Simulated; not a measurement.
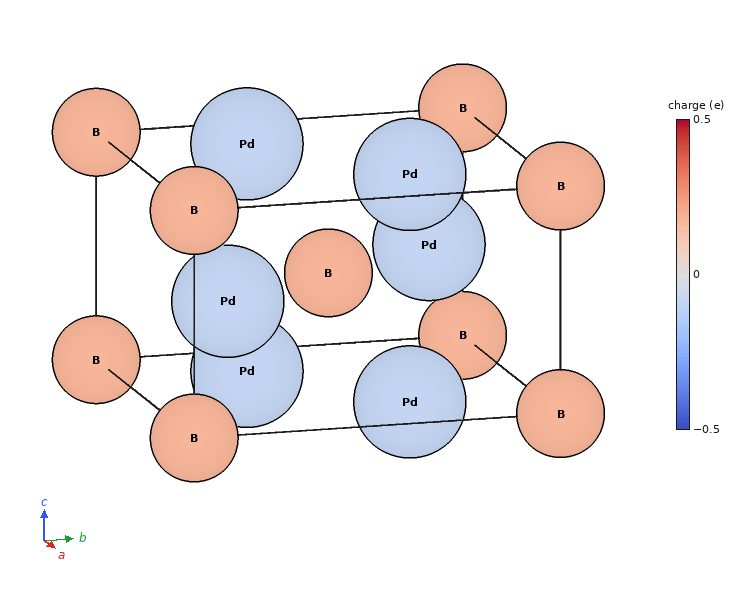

The crystal in a spheres-only representation, seen slightly off an axis. The parallelepiped is the simulation cell. The atoms of this BPd₂ cell are coloured by their Bader charge.

Results below were computed with DFT PBE, scalar-relativistic, plane waves, PAW; the settings were E_cut = 420 eV, an 8×8×12 k-point grid, Gaussian smearing of 0.1 eV, no spin polarisation.

Which element is the most positive, and which the most negative?

Answer. Most positive: B; most negative: Pd. Charges: about B +0.2 e; Pd -0.1 e. Little charge moves, as in a metallic or covalent solid.

The model was built from a structure as deposited in the Crystallography Open Database. Earlier steps of the study may have refined or changed the cell and positions. A calculation with the program used it as input.

The PBE single point behind this (6 atoms in its input) needed 2.4 min of wall time on one thread of Intel Xeon Platinum 8488C (Sapphire Rapids). The host was shared with other jobs. The program was a development build.
